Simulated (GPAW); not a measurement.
# SmS (Fm-3m) in GPAW: convergence with smearing width (eV)

Aim: find how far smearing width (eV) must go before the results for SmS settle, at PBE. This setting moves, with any that are tied to it; all else stays.

Program: GPAW 26.7.0. These are calculated values, not measurements. Logs are shortened: lines on timing, memory, paths and dates and some standing lists are left out, and cuts for length are marked. The log counts tension as positive stress, the text compression.

## (1) The structure

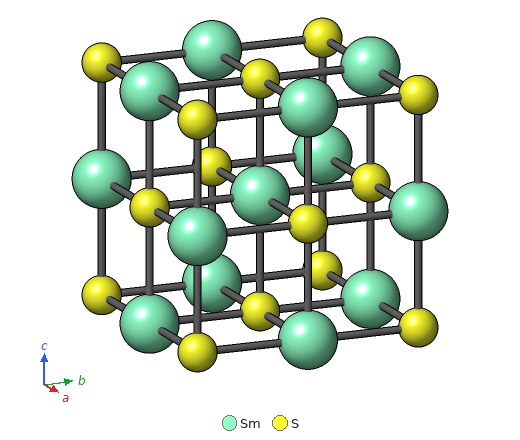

The structure, seen slightly off an axis (samarium green, sulfur yellow).

## (2) With smearing width (eV) 0.5

The input, run.py:

```python
from ase import Atoms
from ase.dft.bandgap import bandgap
from ase.io import write
from ase.units import GPa
from gpaw import GPAW, PW

atoms = Atoms(['Sm', 'S'],
              cell=[[0.0, 2.94, 2.94],
                    [2.94, 0.0, 2.94],
                    [2.94, 2.94, 0.0]],
              scaled_positions=[[0.5, 0.5, 0.5],
                                [0.0, 0.0, 0.0]],
              pbc=True)
atoms.set_initial_magnetic_moments([5.0, 0.0])

calc = GPAW(mode=PW(800),
            xc='PBE',
            kpts={'size': (6, 6, 6), 'gamma': True},
            occupations={'name': 'fermi-dirac', 'width': 0.5},
            nbands=24,
            convergence={'density': 1e-05, 'energy': 1e-05},
            maxiter=100,
            txt='gpaw.txt')
atoms.calc = calc
energy = atoms.get_potential_energy()
forces = atoms.get_forces()
stress = atoms.get_stress()
calc.write('gs.gpw')
write('result.traj', atoms)
print(f'Energy: {energy:.6f} eV')
print('Forces (eV/A):')
print(forces.round(4))
print('Stress (GPa):', (stress / GPa).round(3))
print('Moments:', calc.get_magnetic_moments().round(3))
print('Fermi level:', round(calc.get_fermi_level(), 4), 'eV')
print(f'Gap: {bandgap(calc)[0]:.4f} eV, direct: {bandgap(calc, direct=True)[0]:.4f} eV')
```

Potentials or basis: GPAW PAW data sets (gpaw-data 1.2.1), pw.

On the command line:

```console
OMP_NUM_THREADS=1 python run.py
```

It took 54 s on 1 thread of AMD EPYC 7R43 (Zen 3), shared host; peak memory 0.24 GiB.

What came out:

- Free energy: -18.0095 eV
- Pressure: -1.2 GPa
- Band gap on the k mesh: none (metal or under the smearing width)
- Net moment: 5.68 μB per cell
- Site moments: Sm +5.39; S -0.05 μB

## (3) With smearing width (eV) 0.3

run.py: that of step 2 with these lines changed.

```diff
@@ -18,3 +18,3 @@
             kpts={'size': (6, 6, 6), 'gamma': True},
-            occupations={'name': 'fermi-dirac', 'width': 0.5},
+            occupations={'name': 'fermi-dirac', 'width': 0.3},
             nbands=24,
```

Potentials or basis: GPAW PAW data sets (gpaw-data 1.2.1), pw.

On the command line:

```console
OMP_NUM_THREADS=1 python run.py
```

Run time: 53 s. Hardware: 1 thread of AMD EPYC 7R43 (Zen 3), shared host; peak memory 0.24 GiB.

What came out:

```yaml
Free_energy: -17.2256 eV
Pressure: -1.1 GPa
Band_gap_on_the_k_mesh: none (metal or under the smearing width)
Net_moment: 5.82 μB per cell
Site_moments: Sm +5.48; S -0.05 μB
```

## (4) With smearing width (eV) 0.2

run.py: that of step 3 with these lines changed.

```diff
@@ -18,3 +18,3 @@
             kpts={'size': (6, 6, 6), 'gamma': True},
-            occupations={'name': 'fermi-dirac', 'width': 0.3},
+            occupations={'name': 'fermi-dirac', 'width': 0.2},
             nbands=24,
```

On the command line:

```console
OMP_NUM_THREADS=1 python run.py
```

Run time: 54 s. Hardware: 1 thread of AMD EPYC 7R43 (Zen 3), shared host; peak memory 0.24 GiB.

The run converged. Its results:

```yaml
Free_energy: -16.8858 eV
Pressure: -1.1 GPa
Band_gap_on_the_k_mesh: none (metal or under the smearing width)
Net_moment: 5.88 μB per cell
Site_moments: Sm +5.51; S -0.06 μB
```

## (5) With smearing width (eV) 0.15

run.py: that of step 4 with these lines changed.

```diff
@@ -18,3 +18,3 @@
             kpts={'size': (6, 6, 6), 'gamma': True},
-            occupations={'name': 'fermi-dirac', 'width': 0.2},
+            occupations={'name': 'fermi-dirac', 'width': 0.15},
             nbands=24,
```

On the command line:

```console
OMP_NUM_THREADS=1 python run.py
```

Wall time 53 s (1 thread of AMD EPYC 7R43 (Zen 3), shared host); peak memory 0.23 GiB.

Results (log left out):

* Free energy: -16.7302 eV
* Pressure: -1.2 GPa
* Band gap on the k mesh: none (metal or under the smearing width)
* Net moment: 5.91 μB per cell
* Site moments: Sm +5.52; S -0.06 μB

## (6) With smearing width (eV) 0.1

run.py: that of step 5 with these lines changed.

```diff
@@ -18,3 +18,3 @@
             kpts={'size': (6, 6, 6), 'gamma': True},
-            occupations={'name': 'fermi-dirac', 'width': 0.15},
+            occupations={'name': 'fermi-dirac', 'width': 0.1},
             nbands=24,
```

Potentials or basis: GPAW PAW data sets (gpaw-data 1.2.1), pw.

On the command line:

```console
OMP_NUM_THREADS=1 python run.py
```

Wall time 53 s (1 thread of AMD EPYC 7R43 (Zen 3), shared host); peak memory 0.24 GiB.

It converged, with:

```
Free energy            : -16.5876 eV
Pressure               : -1.3 GPa
Band gap on the k mesh : none (metal or under the smearing width)
Net moment             : 5.93 μB per cell
Site moments           : Sm +5.53; S -0.06 μB
```

## (7) With smearing width (eV) 0.05

run.py: that of step 6 with these lines changed.

```diff
@@ -18,3 +18,3 @@
             kpts={'size': (6, 6, 6), 'gamma': True},
-            occupations={'name': 'fermi-dirac', 'width': 0.1},
+            occupations={'name': 'fermi-dirac', 'width': 0.05},
             nbands=24,
```

On the command line:

```console
OMP_NUM_THREADS=1 python run.py
```

Run time: 55 s. Hardware: 1 thread of AMD EPYC 7R43 (Zen 3), shared host; peak memory 0.23 GiB.

Results (log left out):

```
Free energy            : -16.4662 eV
Pressure               : -1.5 GPa
Band gap on the k mesh : none (metal or under the smearing width)
Net moment             : 5.95 μB per cell
Site moments           : Sm +5.54; S -0.07 μB
```

## (8) With smearing width (eV) 0.025

run.py: that of step 7 with these lines changed.

```diff
@@ -18,3 +18,3 @@
             kpts={'size': (6, 6, 6), 'gamma': True},
-            occupations={'name': 'fermi-dirac', 'width': 0.05},
+            occupations={'name': 'fermi-dirac', 'width': 0.025},
             nbands=24,
```

On the command line:

```console
OMP_NUM_THREADS=1 python run.py
```

Run time: 56 s. Hardware: 1 thread of AMD EPYC 7R43 (Zen 3), shared host; peak memory 0.23 GiB.

Results (log left out):

```
Free energy            : -16.4224 eV
Pressure               : -1.6 GPa
Band gap on the k mesh : none (metal or under the smearing width)
Net moment             : 5.96 μB per cell
Site moments           : Sm +5.54; S -0.07 μB
```

## (9) With smearing width (eV) 0.01

run.py: that of step 8 with these lines changed.

```diff
@@ -18,3 +18,3 @@
             kpts={'size': (6, 6, 6), 'gamma': True},
-            occupations={'name': 'fermi-dirac', 'width': 0.025},
+            occupations={'name': 'fermi-dirac', 'width': 0.01},
             nbands=24,
```

Potentials or basis: GPAW PAW data sets (gpaw-data 1.2.1), pw.

On the command line:

```console
OMP_NUM_THREADS=1 python run.py
```

gpaw.txt:

```text
__  _  _
 | _ |_)|_||  |
 |__||  | ||/\| - 26.7.0

Input parameters:
  mode=PW(ecut=800.0),
  convergence={'density': 1e-05, 'energy': 1e-05},
  kpts=MonkhorstPack(size=(6, 6, 6), gamma=True),
  maxiter=100,
  nbands=24,
  occupations=Occupations(name='fermi-dirac', width=0.01),
  xc=XC(name='PBE')

Diagonalizing LCAO Hamiltonian
Converting LCAO to pw mode

                Sm

       S

Atoms  # Å, Bohr magnetons
|   | symbol |        x |        y |        z |    initial magnetic moments |
|---|--------|----------|----------|----------|-----------------------------|
| 0 |     Sm | 2.940000 | 2.940000 | 2.940000 | ( 0.0000,  0.0000,  5.0000) |
| 1 |      S | 0.000000 | 0.000000 | 0.000000 | ( 0.0000,  0.0000,  0.0000) |

Unit cell  # Å
| periodic |        x |        y |        z |  lengths |    angles |
|----------|----------|----------|----------|----------|-----------|
|      yes | 0.000000 | 2.940000 | 2.940000 | 4.157788 | 60.000000 |
|      yes | 2.940000 | 0.000000 | 2.940000 | 4.157788 | 60.000000 |
|      yes | 2.940000 | 2.940000 | 0.000000 | 4.157788 | 60.000000 |

Number of symmetries: 48
Symmetry operations  # r_c * U_cc + t_c -> r_c
|    | kind |            matrix            |
|----|------|------------------------------|
|  0 |  σ   |  1, 0, 0,  1, 0,-1,  1,-1, 0 |
|  1 |  C2  |  1, 0, 0,  1,-1, 0,  1, 0,-1 |
|  2 |  E   |  1, 0, 0,  0, 1, 0,  0, 0, 1 |
|  3 |  σ   |  1, 0, 0,  0, 0, 1,  0, 1, 0 |
|  4 |  C4  |  1, 0,-1,  1, 0, 0,  1,-1, 0 |
|  5 |  S6  |  1, 0,-1,  1,-1, 0,  1, 0, 0 |
|  6 |  σ   |  1, 0,-1,  0, 1,-1,  0, 0,-1 |
|  7 |  C3  |  1, 0,-1,  0, 0,-1,  0, 1,-1 |
|  8 |  S6  |  1,-1, 0,  1, 0, 0,  1, 0,-1 |
|  9 |  C4  |  1,-1, 0,  1, 0,-1,  1, 0, 0 |
| 10 |  C3  |  1,-1, 0,  0,-1, 1,  0,-1, 0 |
| 11 |  σ   |  1,-1, 0,  0,-1, 0,  0,-1, 1 |
| 12 |  σ   |  0, 1, 0,  1, 0, 0,  0, 0, 1 |
| 13 |  C4  |  0, 1, 0,  0, 1,-1, -1, 1, 0 |
| 14 |  C3  |  0, 1, 0,  0, 0, 1,  1, 0, 0 |
| 15 |  S6  |  0, 1, 0, -1, 1, 0,  0, 1,-1 |
| 16 |  C2  |  0, 1,-1,  1, 0,-1,  0, 0,-1 |
| 17 |  σ   |  0, 1,-1,  0, 1, 0, -1, 1, 0 |
| 18 |  S4  |  0, 1,-1,  0, 0,-1,  1, 0,-1 |
| 19 |  C4  |  0, 1,-1, -1, 1, 0,  0, 1, 0 |
| 20 |  C3  |  0, 0, 1,  1, 0, 0,  0, 1, 0 |
| 21 |  σ   |  0, 0, 1,  0, 1, 0,  1, 0, 0 |
| 22 |  S6  |  0, 0, 1,  0,-1, 1, -1, 0, 1 |
| 23 |  C4  |  0, 0, 1, -1, 0, 1,  0,-1, 1 |
| 24 |  S4  |  0, 0,-1,  1, 0,-1,  0, 1,-1 |
| 25 |  C3  |  0, 0,-1,  0, 1,-1,  1, 0,-1 |
| 26 |  C2  |  0, 0,-1,  0,-1, 0, -1, 0, 0 |
| 27 |  S6  |  0, 0,-1, -1, 0, 0,  0,-1, 0 |
| 28 |  S4  |  0,-1, 1,  1,-1, 0,  0,-1, 0 |
| 29 |  C4  |  0,-1, 1,  0, 0, 1, -1, 0, 1 |
| 30 |  C2  |  0,-1, 1,  0,-1, 0,  1,-1, 0 |
| 31 |  σ   |  0,-1, 1, -1, 0, 1,  0, 0, 1 |
| 32 |  C3  |  0,-1, 0,  1,-1, 0,  0,-1, 1 |
| 33 |  S6  |  0,-1, 0,  0, 0,-1, -1, 0, 0 |
| 34 |  S4  |  0,-1, 0,  0,-1, 1,  1,-1, 0 |
| 35 |  C2  |  0,-1, 0, -1, 0, 0,  0, 0,-1 |
| 36 |  C2  | -1, 1, 0,  0, 1, 0,  0, 1,-1 |
| 37 |  S6  | -1, 1, 0,  0, 1,-1,  0, 1, 0 |
| 38 |  S4  | -1, 1, 0, -1, 0, 1, -1, 0, 0 |
| 39 |  C3  | -1, 1, 0, -1, 0, 0, -1, 0, 1 |
[... 88 lines left out ...]
    charge:  0.0  # [|e|]
    compensation charges:
      type: gauss
      rc: 0.24  # [Å]
      lmax: 2
    cutoffs:
      filter: 1.77  # [Å]
      core: 1.66  # [Å]
    projectors
    | kind |    occ | energy [eV] | rcut [Å] |
    |------|--------|-------------|----------|
    |   3s |  2.000 |     -17.254 |    0.974 |
    |   3p |  4.000 |      -7.008 |    0.979 |
    |    s |        |       9.957 |    0.974 |
    |    p |        |      20.203 |    0.979 |
    |    d |        |       0.000 |    0.900 |

    Using partial waves for S as LCAO basis

Reference energy: -294595.389615  # eV

eigensolver:
  PPCG
  Converge bands: occupied
  niter=2

density mixing:
  MSR1-Mixer
  Pratt-step length: 0.05
  Maximum mixing coefficient: 0.75
  Old densities: 10
  SVD Regularization: 0.005
  Good broyden scale: 1.0
  Trust region scale: 1.0
  Backstep threshold: 4.0
  History deletion threshold: 6.0
  Fourier metric: weight=20.0, sigma=0.015

occupation numbers:
  Fermi-Dirac:
    width: 0.0100  # eV

poisson solver:
  ecut: 6400.0  # eV

xc functional:
  name: PBE with 2 nearest neighbor stencil

convergence criteria:
- Maximum integral of absolute [dens]ity change: 1e-05 electrons / valence electron
- Maximum [total energy] change in last 3 cyles: 1e-05 eV / valence electron
- Maximum integral of absolute [eigenst]ate change: 4e-08 eV^2 / valence electron
maximum number of iterations: 100

SCF iterations
|iter     | |      energy | eigst |  dens |  magmom |
|---------|-|-------------|-------|-------|---------|
|iter:   1| |  -19.031555 | -0.04 |       |  +5.0078|
|iter:   2| |  -16.430823 | -1.03 | -0.57 |  +4.9461|
|iter:   3| |  -16.328949 | -2.22 | -1.06 |  +4.9875|
|iter:   4| |  -16.430808 | -1.73 | -1.09 |  +5.2401|
|iter:   5| |  -16.556611 | -2.85 | -1.09 |  +5.5049|
|iter:   6| |  -16.411661 | -2.14 | -1.18 |  +5.6780|
|iter:   7| |  -16.415141 | -2.24 | -1.53 |  +5.8918|
|iter:   8| |  -16.408097 | -3.78 | -1.72 |  +5.9392|
|iter:   9| |  -16.403214 | -3.54 | -1.93 |  +5.9601|
|iter:  10| |  -16.403222 | -4.84 | -2.62 |  +5.9650|
|iter:  11| |  -16.403243c| -5.79 | -2.90 |  +5.9671|
|iter:  12| |  -16.403230c| -5.41 | -3.13 |  +5.9733|
|iter:  13| |  -16.403233c| -7.06 | -3.78 |  +5.9729|
|iter:  14| |  -16.403233c| -7.60c| -4.10 |  +5.9719|
|iter:  15| |  -16.403233c| -8.43c| -4.76 |  +5.9719|
|iter:  16| |  -16.403233c| -8.69c| -5.35c|  +5.9719|

Converged in 16 steps
Energy contributions relative to reference atoms: (reference = -294595.389615)

Energy contributions:
  Kinetic:           1.776403
  Coulomb:          -2.951428
  Zero:              0.437045
  External:          0.000000
  Xc:              -15.661726
  Entropy:          -0.007053
  Spinorbit:         0.000000
  ----------------------------
  Free energy:     -16.406759
  Extrapolated:    -16.403233

dipole moment: (-18.831857, -18.831857, -18.831857)  # |e|*Ang

Total magnetic moment: (0.000000, 0.000000, 5.971852)

Local magnetic moments
|        x |        y |         z |
|----------|----------|-----------|
| 0.000000 | 0.000000 |  5.545394 |  # Sm   0
| 0.000000 | 0.000000 | -0.069527 |  # S    1

Fermi level: 8.623
Eigenvalues  # (at kpt = [0.000, 0.000, 0.000])
| band index |      eig [eV] | occ [0-1] |      eig [eV] | occ [0-1] |
|------------|---------------|-----------|---------------|-----------|
|          0 |       -31.330 |     1.000 |       -28.696 |     1.000 |
|        ... |               |           |               |           |
|          2 |       -10.872 |     1.000 |        -8.877 |     1.000 |
|          3 |       -10.872 |     1.000 |        -8.877 |     1.000 |
|          4 |        -4.951 |     1.000 |        -4.942 |     1.000 |
|          5 |         5.830 |     1.000 |         5.975 |     1.000 |
|          6 |         5.830 |     1.000 |         5.975 |     1.000 |
|          7 |         5.830 |     1.000 |         5.975 |     1.000 |
[... 8 lines left out ...]
|         16 |         9.588 |     0.000 |        12.570 |     0.000 |
|         17 |         9.588 |     0.000 |        12.570 |     0.000 |
|        ... |               |           |               |           |
|         23 |        21.528 |     0.000 |        22.204 |     0.000 |

No gap
No difference between direct/indirect transitions

Forces  # eV/Ang
|        x |        y |        z |
|----------|----------|----------|
| -0.00000 |  0.00000 | -0.00000 |  # Sm   0
|  0.00000 | -0.00000 | -0.00000 |  # S    1

Stress tensor  # eV/Ang^3
|        x |        y |        z |
|----------|----------|----------|
| 0.010093 | 0.000000 | 0.000000 |
| 0.000000 | 0.010093 | 0.000000 |
| 0.000000 | 0.000000 | 0.010093 |

# Writing to gs.gpw (mode='')
```

It took 59 s on 1 thread of AMD EPYC 7R43 (Zen 3), shared host; peak memory 0.24 GiB.

Results:

```yaml
Free_energy: -16.4068 eV
Pressure: -1.6 GPa
Band_gap_on_the_k_mesh: none (metal or under the smearing width)
Net_moment: 5.97 μB per cell
Site_moments: Sm +5.55; S -0.07 μB
```

## (10) The series at a glance

```
smearing width (eV)  energy less the tightest run, at zero smearing (meV/atom)  pressure (GPa)  largest site moment (μB)  SCF cycles  CPU time (s)  peak memory (GiB)
                0.5                                                    -261.95           -1.23                      5.39          14            54               0.24
                0.3                                                    -143.59           -1.13                      5.48          14            53               0.24
                0.2                                                     -80.41           -1.12                      5.51          14            54               0.24
               0.15                                                     -51.10           -1.16                      5.52          14            53               0.23
                0.1                                                     -25.01           -1.26                      5.53          14            53               0.24
               0.05                                                      -5.60           -1.48                      5.54          14            55               0.23
              0.025                                                      -1.12           -1.59                      5.54          15            56               0.23
               0.01                                                       0.00           -1.62                      5.55          16            59               0.24
```

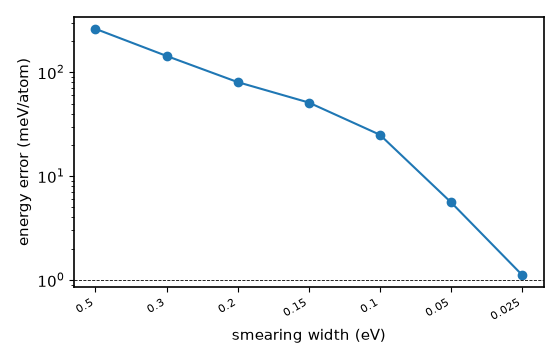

Size of the energy error against the tightest run, which is left out; errors under 0.01 meV/atom are drawn at 0.01, and the dashed line marks 1 meV/atom.

Against the tightest run, the pressure stays within 0.1 GPa from 0.025 on; the largest site moment stays within 0.02 μB from 0.1 on. Not settled before the last step: the energy (to 1 meV/atom). Narrower smearing needs a denser k mesh, so at a fixed mesh the narrowest width isn't the most accurate. The tightest run that finished is the yardstick and may itself not be fully converged.

Caveats: one-centre terms of the f shell are cut off; the magnetic or orbital state may not be the lowest; spin-orbit coupling is left out, which moves the levels of the heavy elements; without U or exact exchange the open f shell lies at the Fermi level, which spoils levels, moments and volumes.
